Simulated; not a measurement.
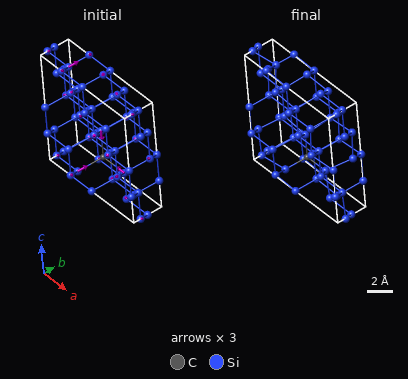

The structure of a defect cell of composition Si$_{31}$C before (left) and after (right) a relaxation, at one scale. The purple arrows give the displacements, magnified 3 times.

A ball-and-stick model of the cell of the calculation (origin shifted), seen slightly off an axis.

Computed with DFT PBE, scalar-relativistic, plane waves, PAW.

Input file:
```yaml
crystal:
  lattice:
    - [-5.4700936474, -5.4700936474, -5.4700936474]
    - [5.4700936474, 5.4700936474, -5.4700936474]
    - [5.4700936474, -5.4700936474, 5.4700936474]
  atoms:
    - { symbol: C, position: [0.5, 0.75, 0.5] }
    - { symbol: Si, position: [0.5, 0.5, 0.75] }
    - { symbol: Si, position: [0.25, 0.75, 0.75] }
    - { symbol: Si, position: [0.5, 0.25, 0.0] }
    - { symbol: Si, position: [0.25, 0.5, 0.0] }
    - { symbol: Si, position: [0.0, 0.75, 0.0] }
    - { symbol: Si, position: [0.5, 0.0, 0.25] }
    - { symbol: Si, position: [0.25, 0.25, 0.25] }
    - { symbol: Si, position: [0.0, 0.5, 0.25] }
    - { symbol: Si, position: [0.75, 0.75, 0.25] }
    - { symbol: Si, position: [0.25, 0.0, 0.5] }
    - { symbol: Si, position: [0.0, 0.25, 0.5] }
    - { symbol: Si, position: [0.75, 0.5, 0.5] }
    - { symbol: Si, position: [0.0, 0.0, 0.75] }
    - { symbol: Si, position: [0.75, 0.25, 0.75] }
    - { symbol: Si, position: [0.75, 0.0, 0.0] }
    - { symbol: Si, position: [0.5, 0.75, 0.75] }
    - { symbol: Si, position: [0.5, 0.5, 0.0] }
    - { symbol: Si, position: [0.25, 0.75, 0.0] }
    - { symbol: Si, position: [0.5, 0.25, 0.25] }
    - { symbol: Si, position: [0.25, 0.5, 0.25] }
    - { symbol: Si, position: [0.0, 0.75, 0.25] }
    - { symbol: Si, position: [0.5, 0.0, 0.5] }
    - { symbol: Si, position: [0.25, 0.25, 0.5] }
    - { symbol: Si, position: [0.0, 0.5, 0.5] }
    - { symbol: Si, position: [0.75, 0.75, 0.5] }
    - { symbol: Si, position: [0.25, 0.0, 0.75] }
    - { symbol: Si, position: [1.0, 0.25, 0.75] }
    - { symbol: Si, position: [0.75, 0.5, 0.75] }
    - { symbol: Si, position: [0.0, 0.0, 0.0] }
    - { symbol: Si, position: [0.75, 0.25, 0.0] }
    - { symbol: Si, position: [0.75, 1.0, 0.25] }
  host:
    lattice:
      - [0.0, 2.7350468237, 2.7350468237]
      - [2.7350468237, 0.0, 2.7350468237]
      - [2.7350468237, 2.7350468237, 0.0]
    atoms:
      - { symbol: Si, position: [0.25, 0.25, 0.25] }
      - { symbol: Si, position: [0.0, 0.0, 0.0] }
basis:
  ecutwfc: 420
  xc_grid: 2
kpoints:
  mp_grid: { grid: [2, 2, 2], shift: [0.5, 0.5, 0.5] }
hamiltonian:
  xc: pbe
scf:
  occupations: { method: gaussian, width: 0.02 }
output:
  forces: true
  stress: false
  eigenvalues: true
  charged_corrections: { defect_position: [0.5, 0.75, 0.5] }
  write_density: true
  write_potential: true
  elf: true
  volumetric_format: npy
relax:
  adjacent_minimum: "off"
  f_tol: 0.03
  max_steps: 40
```

Launched with:
```bash
dft run input.yaml --threads 8 --pin off --max-ram 16384MiB --backend cpu --events-out ev --progress --plain --runs-dir out
```

> What changed between the two?

After 3 accepted moves (4 points after the start) the energy has fallen by 1.883 eV per cell of the calculation. Largest force component: 1.3 eV/Å at the start, 0.016 eV/Å at the end. 1 step only repeated the SCF at the same geometry. The largest moves, 0.33 Å, are those of Si17, Si21, Si23 and Si26. Si17 goes along −c. C stays in place. The cell stays as it was. Some distances before and after: C1–Si17 2.369 → 2.034 Å, Si10–Si26 2.369 → 2.428 Å, Si10–Si22 2.369 → 2.410 Å, Si10–Si18 2.369 → 2.365 Å. Bond angles that change, for instance: Si2–Si17–Si3 109.5° → 102.9°, Si23–Si11–Si24 109.5° → 115.8°, Si3–Si27–Si11 109.5° → 105.3°.

Timing: the PBE relaxation behind this (32 atoms in its input) took 17 s of wall time on 8 threads of Arm Neoverse V1, with a peak memory of 1 GiB. The machine was shared with other jobs. The program was a development build.
